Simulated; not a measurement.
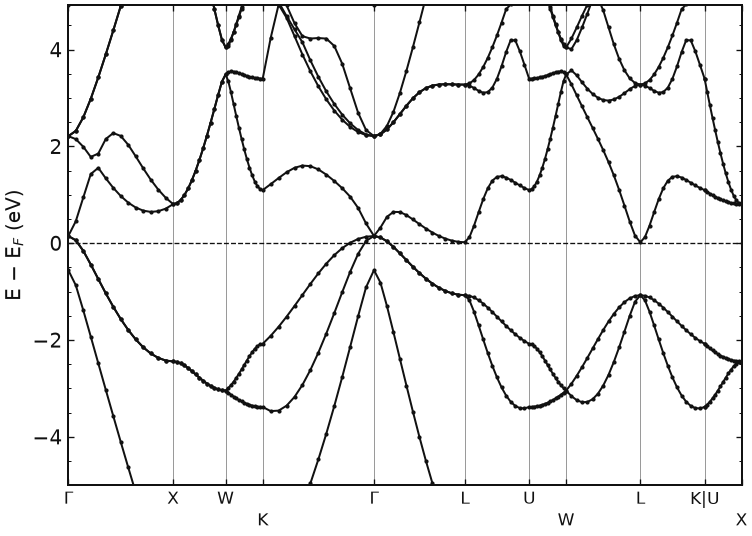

Band structure. Energies are counted from the Fermi level.

### Which system does the plot belong to?
A. I, space group Cmce (No. 64), 4 atoms in the primitive cell (a = 4.35 Å, b = 4.35 Å, c = 9.79 Å, α = 90.00°, β = 90.00°, γ = 66.76°); r2SCAN0
B. SiO2, space group R32 (No. 155), 9 atoms in the primitive cell, relaxed with r2SCAN (a = 7.956 Å, c = 7.849 Å (hexagonal axes)); PBE
C. cubic perovskite-type HfPbO3, space group Pm-3m, 5 atoms in the cell (cubic a = 4.155 Å); r2SCAN
D. diamond-type Sn, space group Fd-3m (No. 227), 2 atoms in the primitive cell (cubic a = 6.467 Å); PBEsol

D. A metal: bands cross the Fermi level along this path. A face-centred cubic lattice: the path Γ–X–W–K–Γ–L–U–W–L–K|U–X runs through the special points of its Brillouin zone.

PBEsol, built-in PAW, no spin polarisation, no spin-orbit coupling, 7×7×7 k mesh, 420 eV cutoff, Fermi-Dirac smearing of 0.05 eV.

Spin-orbit coupling is left out, which matters for Sn. The bands overlap only a little at an even electron count, and semilocal functionals can close small gaps, so the real material need not be a metal. The PAW data sets were made with another functional. This isn't the form of Sn at room conditions, which is tetragonal (white tin).

Wall times: PBE band structure (9 atoms), 5 s on 4 threads; PBEsol band structure (2 atoms), 10 s on 2 threads; r2SCAN band structure (5 atoms), 13 s on 2 threads; r2SCAN0 band structure (4 atoms), 6.2 min on 2 threads. They ran on various AMD EPYC and Intel Xeon processors. Each time covers all that its run computed. The hosts were shared, so the times are rough. The program was a development build.
